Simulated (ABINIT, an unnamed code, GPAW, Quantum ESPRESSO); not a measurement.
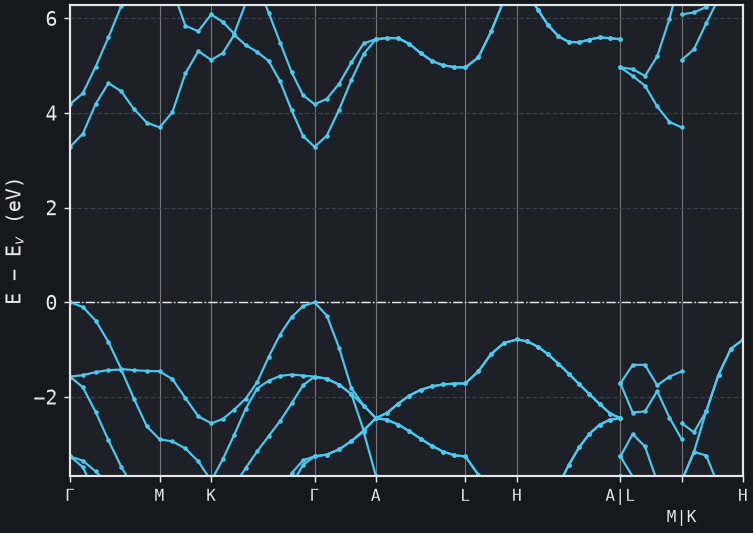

Band structure. Energies are counted from the top of the valence band.

### Which of these calculations gave it?
A. Si, space group P6/mmm, 1 atom in the cell (a = 2.621 Å, c = 2.466 Å (hexagonal axes)); RPBE
B. AlN, space group P6_3/mmc, 4 atoms in the cell (a = 3.312 Å, c = 4.188 Å (hexagonal axes)); LDA
C. CO$_{2}$, space group I-42d, 6 atoms in the primitive cell (a = 3.949 Å, c = 6.028 Å (tetragonal axes)); PBEsol
D. fluorite-type AuAl$_{2}$, space group Fm-3m, 3 atoms in the primitive cell (cubic a = 6.000 Å); PBEsol

B. A wide-gap semiconductor or insulator. The gap along this path is 3.28 eV and direct: both edges lie at Γ. The top valence level at Γ is a single band, not degenerate (spin aside). The direct gaps are 3.28 eV at Γ, 8.01 eV at A and 5.15 eV at M. A hexagonal (primitive) lattice: the path Γ–M–K–Γ–A–L–H–A|L–M|K–H runs through the special points of its Brillouin zone.

Level of theory: LDA, GBRV 1.5 LDA, no spin polarisation, no spin-orbit coupling, 9×9×7 k mesh, 612 eV cutoff, Fermi-Dirac smearing of 0.05 eV; code Quantum ESPRESSO.

LDA, GGA and most meta-GGA functionals understate gaps. The cell is at −8 GPa in this functional. The usual form of AlN is wurtzite.

Cost: RPBE band structure in GPAW, 8.7 s on one thread. The hosts were shared with other jobs. One program was a development build of the unnamed code. Quantum ESPRESSO was version 7.5.
